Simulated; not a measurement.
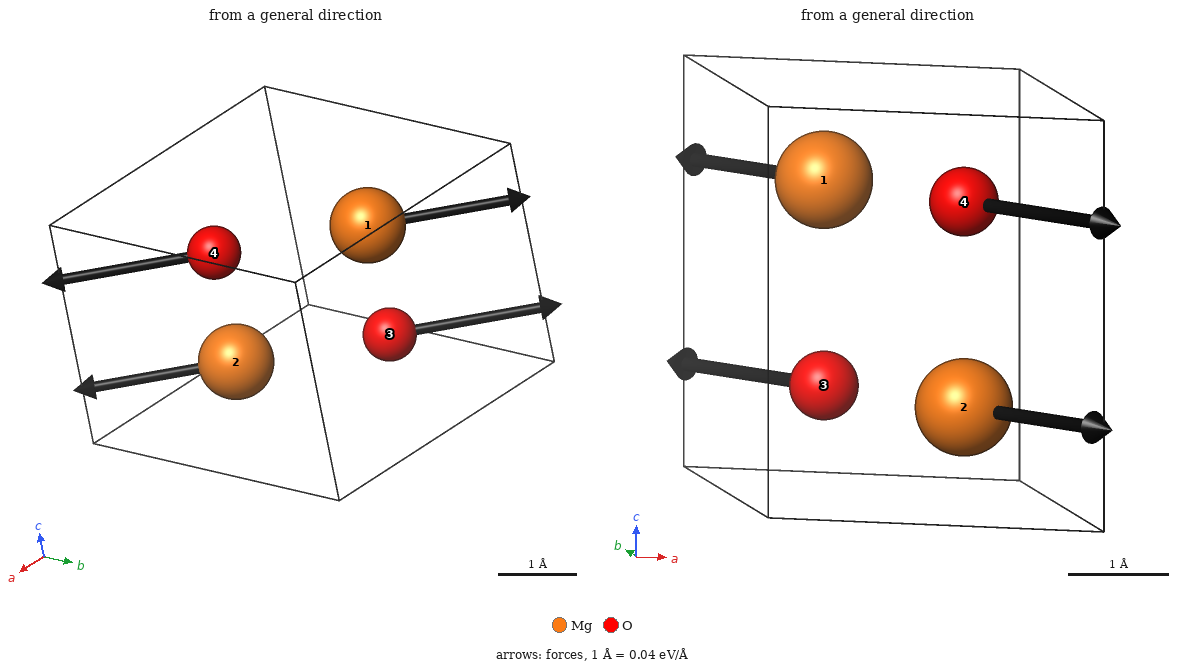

We look at a spheres-only model of the crystal from two general directions. One cell (the run's own, in a reduced setting) is framed, with atoms on its boundary repeated. The arrows are the computed forces on the atoms.

System: MgO. Computational set-up: DFT LDA, scalar-relativistic, plane waves, PAW, an energy cutoff of 420 eV, k-points about 0.35 Å⁻¹ apart, Gaussian smearing of 0.05 eV, no spin polarisation.

> Judging by the arrows, is the geometry relaxed?

No. The atoms still feel forces of up to about 0.077 eV/Å, above a usual threshold of 0.01 to 0.03 eV/Å.

> Average the force magnitudes by element.

Mean magnitudes: about Mg 0.067 eV/Å, O 0.077 eV/Å.

It goes back to a structure listed in the Materials Project. The cell was then strained or its atoms displaced on purpose. A calculation with the program used it as input.

The LDA single point behind this (4 atoms in its input) took 3.7 s (wall time) on one thread of AMD EPYC (Zen 3), with a peak memory of 0.33 GiB. The host was shared with other jobs. The program was a development build.
